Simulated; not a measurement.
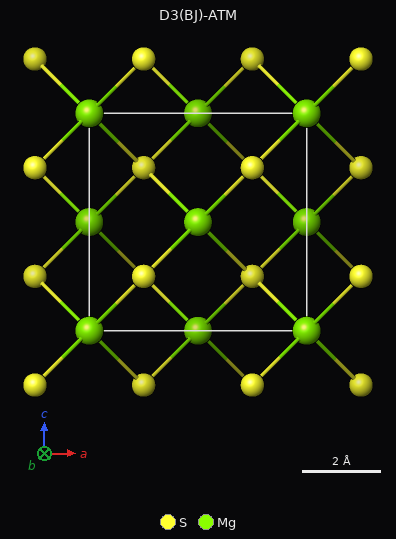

A crystal of MgS (set up in F-43m), relaxed (cell and atoms) with several dispersion corrections. The picture shows the result with D3(BJ)-ATM. Style: ball-and-stick. Shown: the conventional cell (4 times the calculation's cell), along the b axis. Lengths and directions refer to the drawn axes.

Computed with an electronic-structure code: PBE, built-in PAW. Set-up: plane-wave cutoff 420 eV; k-point mesh 8 × 8 × 8; occupations fermi-dirac; smearing width 0.05 eV; no spin polarisation; cell and atoms relaxed; force threshold 0.01 eV/Å.

```
dispersion correction  volume (Å³/atom)  a (Å)
                 none                 ?      ?
           D3(BJ)-ATM            22.335  5.632
               D3(BJ)            22.263  5.626
                   D4            22.392  5.637
```

One row is withheld. What does the calculation give there?

With none the volume is the largest of the series, above D4 (22.392). The calculation gives 23.115 Å³/atom (a = 5.697 Å). In order of volume: D3(BJ) < D3(BJ)-ATM < D4 < none; the spread is 3.8 %.

Whether another phase lies lower wasn't checked.

Timing: 4 timed runs behind this (inputs of 2 atoms) needed 3.8 to 4.2 s of wall time each, on 2 threads of Intel Xeon Platinum 8375C (Ice Lake). For example: PBE+D3(BJ) cell relaxation, 3.8 s; PBE cell relaxation, 3.8 s; PBE+D4 cell relaxation, 4 s. This isn't a like-for-like benchmark. The hosts were shared with other jobs. The program was a development build.
